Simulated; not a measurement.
A series of calculations on BeSe

### A change

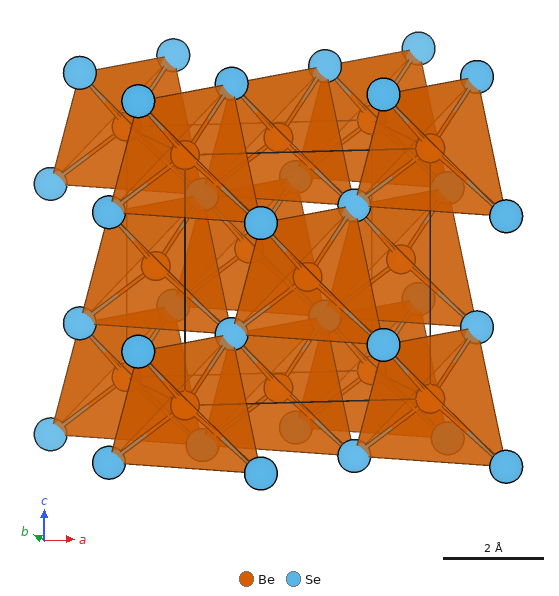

This is a symmetric starting cell of BeSe. Style: polyhedral. Shown: the conventional cell (4 times the calculation's cell), slightly off an axis. Lengths and directions refer to the drawn axes.

These are results of an electronic-structure code, DFT PBE, scalar-relativistic, plane waves, PAW, not measurements. Settings: plane-wave cutoff 420 eV; k-point mesh 8 × 8 × 8; occupations gaussian; smearing width 0.02 eV; no spin polarisation.

Change: Atoms are displaced by 0.04 Å: Be 0.04 Å along −a, Se 0.04 Å along +a. No relaxation follows. The starting cell wasn't computed here and needn't be at equilibrium, so the pressure needn't be due to the change alone.

**What does the calculation give for the changed structure?**

Among the bonded contacts that change: Be–Se 2.195 → 2.145 to 2.249 Å. The space group (tolerance 0.01 Å) goes from F-43m (No. 216) to Imm2 (No. 44). The pressure is 5.7 GPa (not all of it need come from the change, since the unchanged cell can be under pressure at this level too). The principal stresses (compression positive) are 8.4 GPa along [0 1 −1], 5.5 GPa along a, 3.3 GPa along [0 1 1]. The largest forces, 0.76 eV/Å, act on Be and Se; on the Be atom it points along +a. The forces point straight back along the displacements (cosine −1.00).

### A change

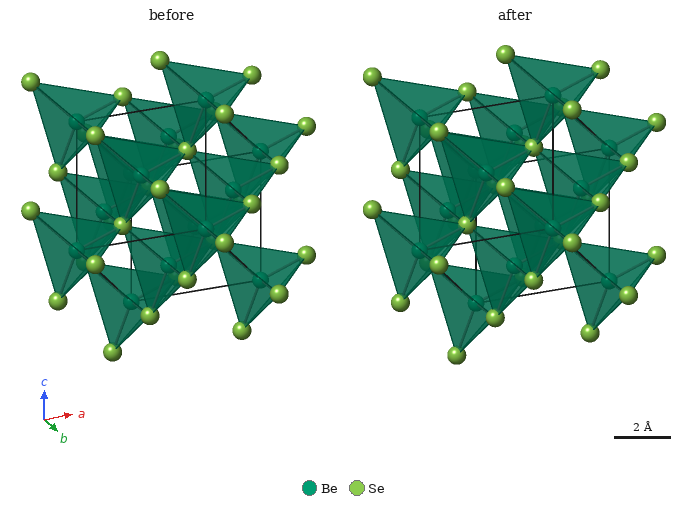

Left: a symmetric starting cell of BeSe. Right: the same structure after one change, at the same scale. Style: polyhedral. Shown: the conventional cell (4 times the calculation's cell), from a free direction. Lengths and directions refer to the drawn axes.

Theory: DFT PBE, scalar-relativistic, plane waves, PAW. Settings: plane-wave cutoff 420 eV; k-point mesh 8 × 8 × 8; occupations gaussian; smearing width 0.02 eV; no spin polarisation.

Q: Which change leads from the left to the right?

A: All lengths are scaled by +3.1 % (volume +9.7 %), the atoms keeping their fractional coordinates. No relaxation follows. The starting cell wasn't computed here and needn't be at equilibrium, so the pressure needn't be due to the change alone.

Q: What does the change do?

A: The pressure is −2.1 GPa (not all of it need come from the change, since the unchanged cell can be under pressure at this level too). All forces vanish by symmetry. Among the bonded contacts that change: Be–Se 2.195 → 2.264 Å. The space group stays F-43m (No. 216).

### Distortion

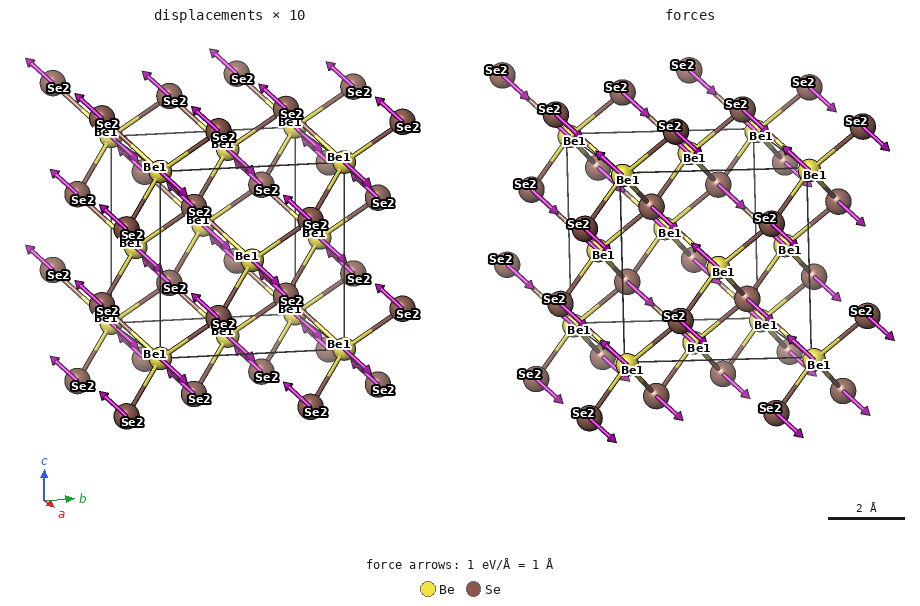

Left: a symmetric starting cell of BeSe, with purple arrows for the displacements applied to it (without the part that the change of the cell carries along). Right: the displaced structure with the computed forces. Besides, the cell is strained by +5.0 % along [1 1 −1] and −1.0 % across it (volume +3.0 %). A ball-and-stick model of the conventional cell (4 times the calculation's cell), seen slightly off an axis. Lengths and directions refer to the drawn axes.

These are results of DFT PBE, scalar-relativistic, plane waves, PAW, not measurements. (plane-wave cutoff 420 eV; k-point mesh 8 × 8 × 8; occupations gaussian; smearing width 0.02 eV; no spin polarisation)

Where do the forces point?

Atoms are displaced by 0.11 Å relative to the cell: Be1 0.11 Å along [1 1 −1], Se2 0.11 Å along [−1 −1 1]. No relaxation follows. The starting cell wasn't computed here and needn't be at equilibrium, so the pressure needn't be due to the change alone. Some distances before and after: Be–Se 2.195 → 2.125 to 2.516 Å. The space group (tolerance 0.01 Å) goes from F-43m (No. 216) to R3m (No. 160). The pressure is 5.8 GPa (not all of it need come from the change, since the unchanged cell can be under pressure at this level too). The principal stresses (compression positive) are −1.8 GPa along [1 1 −1] and 9.6 GPa across it. The largest forces, 1 eV/Å, act on Be1 and Se2; on Be1 it points along [−1 −1 1]. The forces point straight back along the displacements (cosine −1.00).

Time and hardware: 3 timed runs behind this (PBE single point; inputs of 2 atoms) needed 4.9 to 8.7 s of wall time each, on one thread (processor not recorded). Launch command: `dft run input.yaml --threads 1 --pin off --max-ram 1331MiB --backend cpu --events-out ev --progress --plain --runs-dir out`. The program was a development build.
